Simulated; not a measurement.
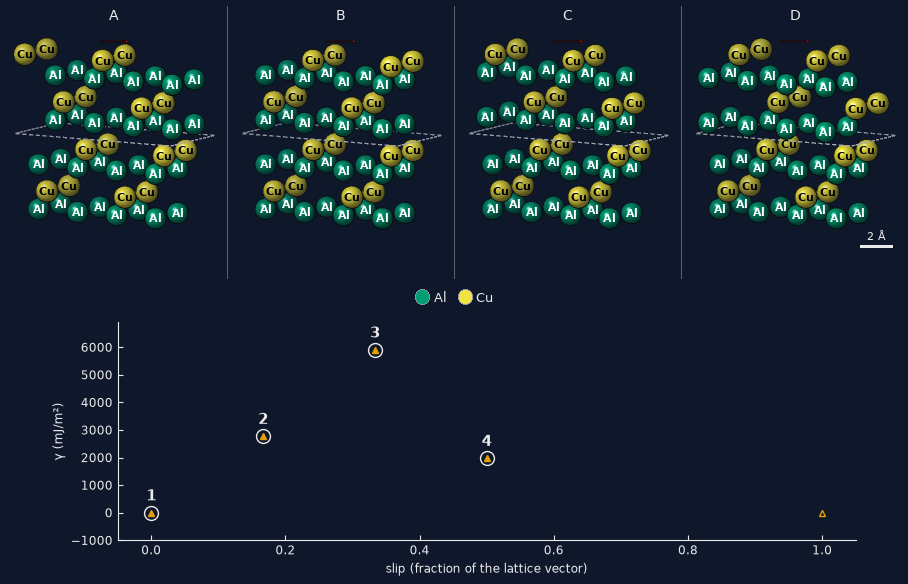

A scan of a crystal of Al2Cu (P4/mmm): the crystal above a cut along the (1 1 0) plane of the conventional cell (between a plane of Cu below and one of Al above, 1.44 Å apart) is slid rigidly by fractions of an in-plane lattice vector 6.44 Å long (a generalised stacking fault). One cut stands in each cell, which starts 11.6 Å high; nothing is relaxed, and the dashed outline marks the cut, the arrow on top the direction of slip. The frames are shuffled; the numbered points of the plot belong to them. Hollow markers are points alike by symmetry, not computed again. Style: spheres-only. Shown: the layers on both sides of the cut, from the side, nearly along the cut plane.

All numbers below come from an electronic-structure code, DFT PBEsol, scalar-relativistic, plane waves, PAW. Settings: plane-wave cutoff 420 eV; k-point mesh 16 × 8 × 4; occupations gaussian; smearing width 0.15 eV; no spin polarisation. Energies (free energies at the smearing named) are counted from the relaxed crystal.

### Match the frames to the points.

Point 1 is frame B (the slip 0.00, 0 mJ/m²); 2 is frame A (the slip 0.167, 2772 mJ/m²); 3 is frame C (the slip 0.333, 5903 mJ/m²); 4 is frame D (the slip 0.50, 1974 mJ/m²). The curve starts and ends at zero, since a full lattice vector restores the crystal. Its highest computed point is 5903 mJ/m² at slip 0.333. The points are too sparse to place its extrema closely. Relaxation across the fault would lower the values.

Cost: 4 of the runs behind this (PBEsol single point; inputs of 12 atoms) needed 53 s to 3.2 min of wall time each, on 2 threads of Intel Xeon at 2.7 GHz. Launch command: `dft run input.yaml --threads 2 --pin off --max-ram 5120MiB --backend cpu --events-out ev --progress --plain --runs-dir out`. The hosts were shared, and the program was a development build.
